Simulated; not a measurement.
# Calculations on NiO2

Part 1: Relaxation

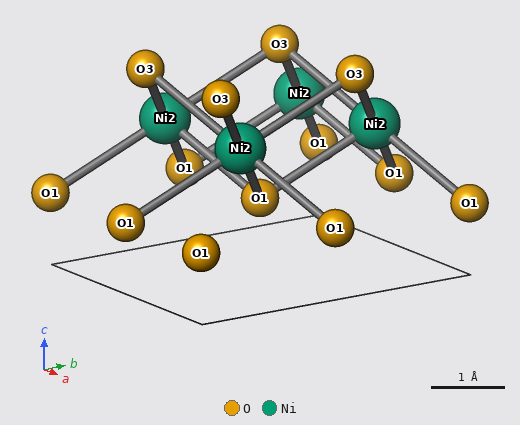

Starting structure of a slab of composition NiO₂. Style: ball-and-stick. Shown: the 2 × 2 repeat of the cell, outlined in the plane, without the vacuum, slightly off an axis.

Case: biaxial strain +0.040, atoms relaxed.

Level of theory: DFT PBE+D3(BJ), scalar-relativistic, plane waves, PAW.

The input:
```yaml
crystal:
  lattice:
    - [2.9236203535, 0.0, 0.0]
    - [-1.4618101767, 2.5319164129, 0.0]
    - [0.0, 0.0, 29.7663340235]
  atoms:
    - { symbol: O, position: [0.9966341258, 0.9932682517, 0.4682328553] }
    - { symbol: Ni, position: [0.3299656557, 0.6599313113, 0.5] }
    - { symbol: O, position: [0.6632971855, 0.326594371, 0.5317671447] }
  periodic: [true, true, false]
basis:
  ecutwfc: 420
kpoints:
  mp_grid: { grid: [12, 12, 1] }
  band_path:
    path:
      - [0, 0, 0]
      - [0.5, 0, 0]
      - [0.3333333333333, 0.3333333333333, 0]
      - [0, 0, 0]
    npoints: 8
hamiltonian:
  xc: pbe
  dispersion: d3bj
scf:
  occupations: { method: gaussian, width: 0.02 }
output:
  forces: true
  stress: true
  eigenvalues: true
  write_density: true
  write_potential: true
  elf: true
  volumetric_format: npy
relax:
  adjacent_minimum: "off"
  f_tol: 0.01
  max_steps: 40
```

Run as
```bash
dft run input.yaml --threads 2 --pin off --max-ram 5120MiB --backend cpu --events-out ev --progress --plain --runs-dir out
```

Where does the relaxation end?

Answer. The largest moves, 0.048 Å, are those of O1 and O3. O1 goes along the normal (+c). Ni stays in place. The cell doesn't change. Among the contacts that change: Ni2–O3 1.935 → 1.912 Å. After 2 accepted moves (3 points after the start) the energy has fallen by 36.5 meV per cell of the calculation. Largest force component: 0.75 eV/Å at the start, 0.00035 eV/Å at the end. 1 step only repeated the SCF at the same geometry. Cost: 9.5 s on 2 threads of Intel(R) Xeon(R) 6975P-C (Granite Rapids) (shared host), peak memory 0.51 GiB.

Limits of the set-up: an element that often carries a moment was run without spin polarisation.

Part 2: Relaxation

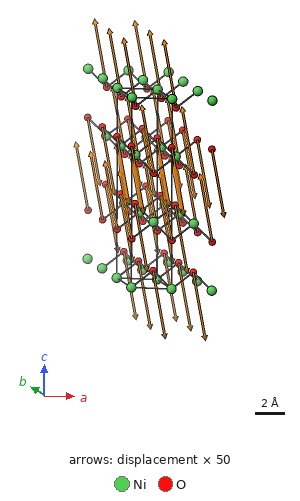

A relaxation of solid NiO₂ (set up in C2/m) (coarse preliminary run). The starting structure is drawn; orange arrows show the displacements (the part carried along by the change of the cell is left out), 50 times their true length.

Style: ball-and-stick. Shown: the larger cell on standard axes (3 times the calculation's cell), repeated 2 × 3 × 1 with one cell outlined, from a free direction.

Computed with DFT PBE+D3(BJ), scalar-relativistic, plane waves, PAW. Settings: plane-wave cutoff 420 eV; k-point mesh 8 × 8 × 4; occupations gaussian; smearing width 0.1 eV; no spin polarisation; cell and atoms relaxed; force threshold 0.05 eV/Å; at most 80 steps.

> Atoms of which element are displaced furthest, and by how much?

Oxygen: up to 0.098 Å, against 0.000 Å for nickel.

> Describe the change and its energy.

After 3 accepted moves (4 points after the start) the energy has fallen by 0.192 eV per cell of the calculation. Largest force component: 1.7 eV/Å at the start, 0.022 eV/Å at the end. Pressure: −12.13 GPa at the start and −0.22 GPa at the end. The SCF was repeated once at an unchanged geometry on a basis and grid sized afresh for the cell, which shifted the energy by 1.2 meV per cell of the calculation at most. The largest moves relative to the cell, 0.098 Å, are those of O atoms. Ni stays in place. Cell: a = b 2.815 → 2.814 Å (0.0 %), c 13.576 → 13.484 Å (−0.7 %). Volume −0.8 %. Some distances before and after: Ni–O 1.952 → 1.879 Å, Ni–O 1.922 → 1.878 Å. Among the angles between lasting bonds that change: O–Ni–O 93.2° → 97.0°, Ni–O–Ni 93.2° → 97.0°, O–Ni–O 86.8° → 83.0°.

Limits of the set-up: an element that often carries a moment was run without spin polarisation.

Part 3: A change

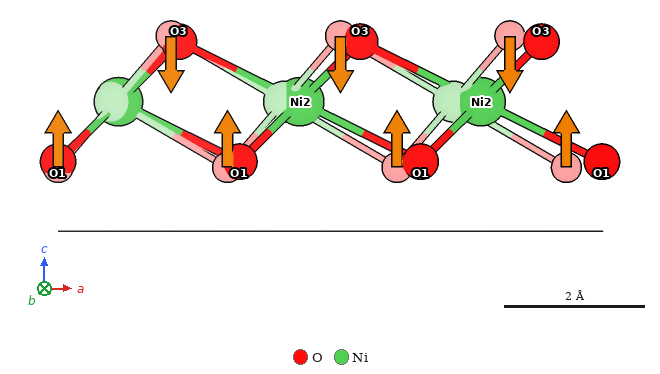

A slab of composition NiO2 (cut from the C2/m phase), drawn pale, and a changed version of it, drawn solid. The orange arrows show how the atoms are displaced (without the part that the change of the cell carries along), magnified 10 times. A ball-and-stick model of the 3 × 2 repeat of the cell, outlined in the plane, without the vacuum, seen along the b axis.

Computed with DFT PBE+D3(BJ), scalar-relativistic, plane waves, PAW. Settings: plane-wave cutoff 420 eV; k-point mesh 12 × 12 × 1; occupations gaussian; smearing width 0.02 eV; no spin polarisation.

What was done to the structure, and with what result?

Answer. The sheet is strained in its plane (biaxially) by +7.0 %. The atoms are relaxed. Energy change: +109 meV per atom. In the plane the drawn cell goes a 8.434 → 9.024 Å (+7.0 %), b 5.622 → 6.016 Å (+7.0 %). The largest moves relative to the cell and the layer's centre, 0.084 Å, are those of O1 and O3. O3 goes along the normal (−c). Ni stays in place. Near-neighbour distances before and after: Ni–O 1.878 → 1.939 Å. The space group stays P-3m1 (No. 164).

Limits of the set-up: an element that often carries a moment was run without spin polarisation.
